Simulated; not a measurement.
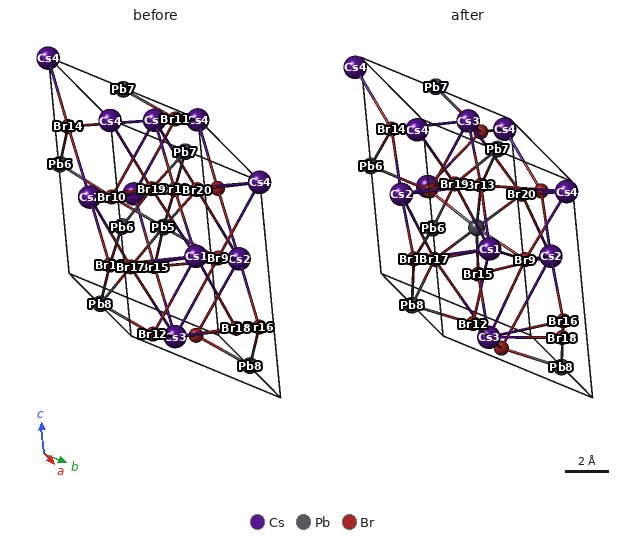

The structure of solid CsPbBr3 (set up in P1) before (left) and after (right) a relaxation, at one scale.

Style: ball-and-stick. Shown: the cell of the calculation, slightly off an axis.

The calculation used DFT PBEsol, scalar-relativistic, plane waves, PAW. (plane-wave cutoff 420 eV; k-point mesh 2 × 2 × 2; occupations gaussian; smearing width 0.02 eV; mesh shifted by (0.5, 0.5, 0.5); no spin polarisation; atoms relaxed in a fixed cell; force threshold 0.03 eV/Å; at most 25 steps)

> Summarise the run.

Cs1 moves most: 0.94 Å roughly along [−1 −1 0]. Largest moves by element: Cs 0.94 Å, Br 0.78 Å, Pb 0.14 Å. The lattice vectors keep their values. Some distances before and after: Cs1–Br18 4.187 → 5.550 Å, Cs1–Br20 4.223 → 5.551 Å, Cs1–Br14 4.089 → 5.407 Å, Cs1–Br15 4.276 → 5.489 Å. Near contacts open: Cs1–Br14 (4.09 → 5.41 Å), Cs1–Br18 (4.19 → 5.55 Å), Cs1–Br20 (4.22 → 5.55 Å). Among the angles between lasting bonds that change: Pb5–Br15–Pb7 178.5° → 151.6°, Cs1–Br11–Pb8 91.3° → 118.1°, Pb7–Br11–Pb8 179.3° → 153.1°. The space group, which depends on the tolerance, stays P1 (No. 1). Over 12 geometry steps the energy falls by 23.4 meV per atom. The largest force component goes from 0.45 to 0.015 eV/Å.

Timing: the PBEsol relaxation behind this (20 atoms in its input) needed 92 s of wall time on 8 threads of Intel Xeon at 2.7 GHz, with a peak memory of 2 GiB. The command was `dft run input.yaml --threads 8 --pin off --max-ram 14336MiB --backend cpu --events-out ev --progress --plain --runs-dir out`. The host was shared with other jobs. The program was a development build.
